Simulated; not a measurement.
Nb₂N

```
Nb N
1.0
     3.11420    0.00000    0.00000
    -1.55710    2.69698    0.00000
     0.00000    0.00000    4.79930
Nb N
2 1
Direct
  0.66667 0.33333 0.25388
  0.33333 0.66667 0.74612
  0.00000 0.00000 0.50000
```

Space group P-3m1; a structure from a database of computed crystals, not necessarily the ambient phase; computed without spin polarisation; PAW files of the earlier set (soft_1).

All numbers below come from DFT PBEsol, scalar-relativistic, plane waves, PAW.

### Predict the valence pseudo-density and electron localisation function between the atoms.

Nb–N (2.15 Å): ρ is about 0.63 e/Å³ halfway; the ELF peaks at about 0.80 in the valence shell of N, 0.6 Å from its nucleus, and drops to about 0.20 between the two atoms; no localised pair shows between them.
Nb–Nb (2.97 Å): the density is about 0.26 e/Å³ at the midpoint; the ELF is about 0.20 at the midpoint; no localised pair shows between them.
Nb–Nb (3.03 Å): ρ at the midpoint is about 0.25 e/Å³; the ELF is about 0.30 at the midpoint.
The ELF has a maximum of about 0.75 in the space between the atoms, 1.8 Å from four Nb atoms, on no atom or two-centre bond.

### Does the calculation give a band gap?

It has no gap at the Fermi level in this calculation; for some compounds with open d or f shells that is a failure of the functional, or of the magnetic order tried, and not a property.

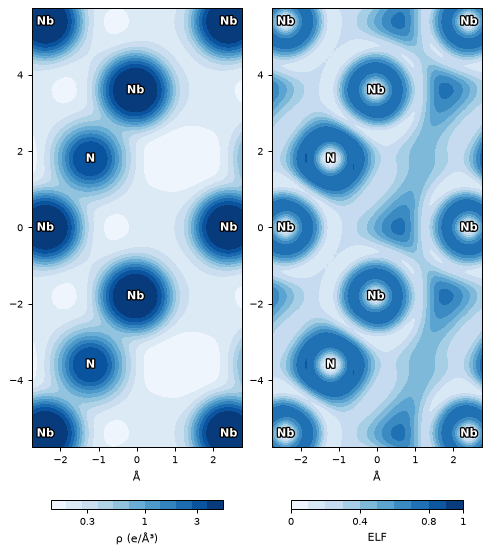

Computed valence pseudo-density and electron localisation function on the (110) plane of the conventional cell, in this order. 

A run of the PBEsol cell relaxation behind this (3 atoms in its input) took 18 s of wall time on 4 threads of Arm Neoverse V2, with a peak memory of 0.52 GiB. The command was `dft run input.yaml --threads 4 --pin off --max-ram 8192MiB --backend cpu --events-out ev --progress --plain --runs-dir out`. The host was shared, so the time is rough. The program was a development build.
